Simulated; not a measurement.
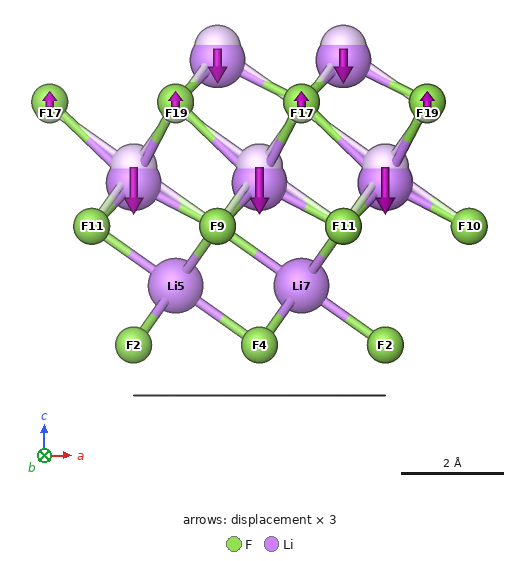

A constrained relaxation of a slab of composition LiF (cut from the Fm-3m phase). The starting structure is drawn faded, the final one solid; purple arrows show the displacements, magnified 3 times.

The picture is a ball-and-stick view of the cell of the calculation, outlined in the plane, without the vacuum (origin shifted), seen along the b axis.

Case: clean slab, lower planes held. The slab is the (1 1 1) face of LiF. 12 atoms are held fixed.

The calculation used DFT PBE, scalar-relativistic, plane waves, PAW. (plane-wave cutoff 420 eV; k-point mesh 3 × 3 × 1; occupations gaussian; smearing width 0.05 eV; no spin polarisation; dipole correction; atoms relaxed in a fixed cell; force threshold 0.03 eV/Å; at most 70 steps)

Q: What did the optimiser do to the structure, and how much energy did it gain?

A: The largest moves, 0.32 Å, are those of Li atoms. Largest moves by element: Li 0.32 Å, F 0.11 Å. The lattice vectors keep their values. Near-neighbour distances that change, for instance: F–Li 2.034 → 2.308 Å, F–Li 2.034 → 1.855 Å. Among the angles between lasting bonds that change: Li–F–Li 180.0° → 162.5°, F–Li–F 180.0° → 163.3°, F–Li–F 90.0° → 77.1°. After 4 geometry steps the energy has fallen by 1.409 eV per cell of the calculation. Largest force component left free by the constraints: 1.4 eV/Å at the start, 0.011 eV/Å at the end.

A run of the PBE relaxation behind this (24 atoms in its input) took 57 s of wall time on 2 threads of Intel Xeon Platinum 8375C (Ice Lake), with a peak memory of 0.97 GiB. The command was `dft run input.yaml --threads 2 --pin off --max-ram 5120MiB --backend cpu --events-out ev --progress --plain --runs-dir out`. The host was shared with other jobs. The program was a development build.
